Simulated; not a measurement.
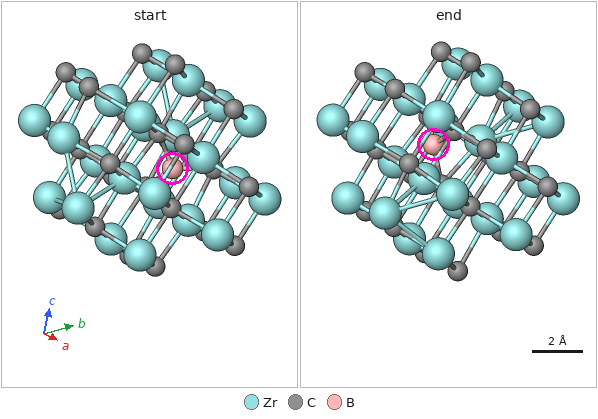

The two relaxed end points of a path for a defect cell of composition Zr8BC8 (17 atoms in the cell). The picture is a ball-and-stick view of the atoms within 5.2 Å of the middle of the path, seen slightly off an axis. The moving atom is ringed, with any periodic copies. Bonds to atoms that aren't drawn are left out.

The calculation used DFT PBE, scalar-relativistic, plane waves, PAW.

Input
```yaml
crystal:
  lattice:
    - [0.0, 4.7086682164, -4.7086682164]
    - [4.7086682164, 4.7086682164, 0.0]
    - [4.7086682164, 0.0, -4.7086682164]
  atoms:
    - { symbol: Zr, position: [0.4342490596, 0.5212394569, 0.0212675961] }
    - { symbol: Zr, position: [0.5000159817, -0.0022180987, 0.002407512] }
    - { symbol: Zr, position: [1.0077856539, 0.5011087844, 0.0011344683] }
    - { symbol: Zr, position: [1.0078193306, -0.012038272, 0.0011311088] }
    - { symbol: Zr, position: [0.4999840183, 0.5024011493, 0.4978172802] }
    - { symbol: Zr, position: [0.5000180007, -0.0022142523, 0.4978164604] }
    - { symbol: Zr, position: [1.007782208, 0.5011050979, 0.4880251005] }
    - { symbol: Zr, position: [1.0048998069, -0.0023363986, 0.4977303223] }
    - { symbol: C, position: [0.2436242861, 0.7573366273, 0.2573362759] }
    - { symbol: C, position: [0.2436175891, 0.2397237724, 0.2573547425] }
    - { symbol: C, position: [0.751424384, 0.7488949021, 0.2488688912] }
    - { symbol: C, position: [0.7492997492, 0.269452767, 0.2098115381] }
    - { symbol: C, position: [0.2436292396, 0.7573497836, 0.7397223658] }
    - { symbol: C, position: [0.2714375267, 0.2422057489, 0.7422040571] }
    - { symbol: C, position: [0.7493567243, 0.7098090505, 0.7694385844] }
    - { symbol: C, position: [0.7492891677, 0.2694493637, 0.7694763994] }
    - { symbol: B, position: [0.8124415184, 0.3951528011, 0.8952351991] }
basis:
  ecutwfc: 420
  xc_grid: 2
kpoints:
  mp_grid: { grid: [4, 4, 4], shift: [0.0, 0.0, 0.0] }
hamiltonian:
  xc: pbe
scf:
  occupations: { method: gaussian, width: 0.1 }
output:
  forces: true
neb:
  images: 3
  f_tol: 0.05
  max_iterations: 70
  order_check: false
  final_atoms:
    - { symbol: Zr, position: [0.4787605431, 0.5657509404, -0.0232438874] }
    - { symbol: Zr, position: [0.4988949021, -0.007782208, -0.0030875936] }
    - { symbol: Zr, position: [1.0022142523, 0.4999819993, -0.0043797912] }
    - { symbol: Zr, position: [1.012038272, -0.0078193306, -0.0030878327] }
    - { symbol: Zr, position: [0.4975988507, 0.5000159817, 0.5002024478] }
    - { symbol: Zr, position: [0.4988912156, -0.0077856539, 0.5100289066] }
    - { symbol: Zr, position: [1.0022180987, 0.4999840183, 0.500205395] }
    - { symbol: Zr, position: [1.0023363986, -0.0048998069, 0.5002937306] }
    - { symbol: C, position: [0.2426633727, 0.7563757139, 0.2582971893] }
    - { symbol: C, position: [0.2901909495, 0.2506432757, 0.2286043592] }
    - { symbol: C, position: [0.7577942511, 0.7285624733, 0.2558473327] }
    - { symbol: C, position: [0.730547233, 0.2507002508, 0.2285640543] }
    - { symbol: C, position: [0.2426502164, 0.7563707604, 0.740701389] }
    - { symbol: C, position: [0.2511050979, 0.248575616, 0.7491881773] }
    - { symbol: C, position: [0.7602762276, 0.7563824109, 0.740696104] }
    - { symbol: C, position: [0.7305506363, 0.2507108323, 0.7882149308] }
    - { symbol: B, position: [0.6048471989, 0.1875584816, 1.1028295186] }
```

Run as
```bash
dft run input.yaml --threads 4 --pin off --max-ram 8192MiB --backend cpu --events-out ev --progress --plain --runs-dir out
```

Question: Predict the minimum-energy path and its barrier.

Answer: The two ends have the same energy, and the highest point, image 2, lies 0.38 eV above the start. The B atom travels furthest, 1.95 Å from end to end, along [−1 −1 1], on a path that bends up to 0.25 Å away from the straight line. At the highest image its nearest neighbour (C) is 1.51 Å away, against 1.73 Å at the start, and the surrounding atoms stand up to 0.26 Å off the mean of their end positions. Breaking: B–C (1.73 → 3.68 Å). Forming: B–C (3.68 → 1.73 Å). The band converged in 8 iterations, with a climbing image at the top.

Energies of the converged images:

| image | path (Å) | E (eV) |
| --- | --- | --- |
| 0 | 0.00 | 0.000 |
| 1 | 0.62 | 0.152 |
| 2 | 1.25 | 0.384 |
| 3 | 1.87 | 0.152 |
| 4 | 2.50 | 0.000 |

The geometry at the top of the path:

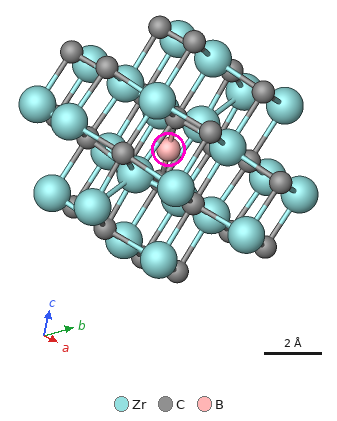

Limits of the set-up: the periodic images lie only 6.7 Å apart, so the values are limited by the cell's size.

Time and hardware: the PBE path search behind this (17 atoms in its input) took 6.7 min of wall time on 4 threads of Arm Neoverse V2, with a peak memory of 2.2 GiB. The host was shared, and the program was a development build.
